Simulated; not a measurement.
Consider BN.

The calculation's input:

```
crystal:
  lattice:
    - [2.4061805817, 0.0, 0.0]
    - [-1.2030902908, 2.0838135098, 0.0]
    - [0.0, 0.0, 6.6168468515]
  atoms:
    - { symbol: B, position: [0.3333333333, 0.6666666667, 0.25] }
    - { symbol: B, position: [0.6666666667, 0.3333333333, 0.75] }
    - { symbol: "N", position: [0.3333333333, 0.6666666667, 0.75] }
    - { symbol: "N", position: [0.6666666667, 0.3333333333, 0.25] }
basis:
  ecutwfc: 420
kpoints:
  mp_grid: { grid: [12, 12, 4] }
hamiltonian:
  xc: pbe
  dispersion: d3bj
scf:
  occupations: { method: gaussian, width: 0.05 }
output:
  forces: true
  stress: true
  eigenvalues: true
  write_density: true
  write_potential: true
  elf: true
  volumetric_format: npy
```

Run with:

```sh
dft run input.yaml --threads 2 --pin off --max-ram 5120MiB --backend cpu --events-out ev --progress --plain --runs-dir out
```

Below, planes, directions and counts refer to the conventional cell (a = 2.41 Å, b = 2.41 Å, c = 6.62 Å, α = 90.00°, β = 90.00°, γ = 120.00°).

Space group P6₃/mmc; changed on purpose from its base cell (strain -0.040 along x and y, +0.000 along z, atoms carried along); computed pressure about 35 GPa in this cell.

These are results of DFT PBE+D3(BJ), scalar-relativistic, plane waves, PAW, not measurements.

Q: What can the converged valence pseudo-density and electron localisation function tell about the bonding?

A: B–N (1.39 Å): ρ at the midpoint is about 2 e/Å³; the ELF peaks at about 0.95 between the atoms: a shared but strongly polarised pair.

Q: Does the calculation give a band gap?

A: It is gapped, with a Kohn–Sham gap of 4.5 eV on the k-point mesh (the band edges may lie off the mesh, which would make the gap smaller).

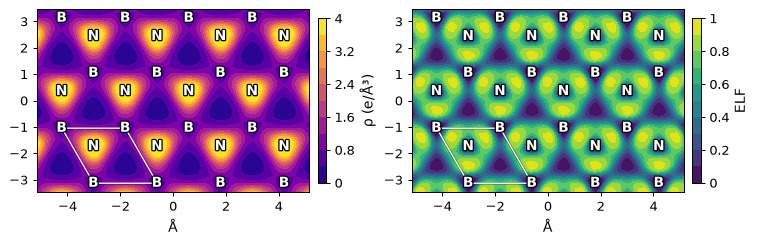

Computed valence pseudo-density and electron localisation function on the (001) plane of the conventional cell, in this order. 

Cost: the PBE+D3(BJ) single point behind this (4 atoms in its input) took 4.3 s (wall time) on 2 threads of Intel Xeon at 2.5 GHz (Skylake/Cascade Lake), with a peak memory of 0.32 GiB. The host was shared with other jobs. The program was a development build.
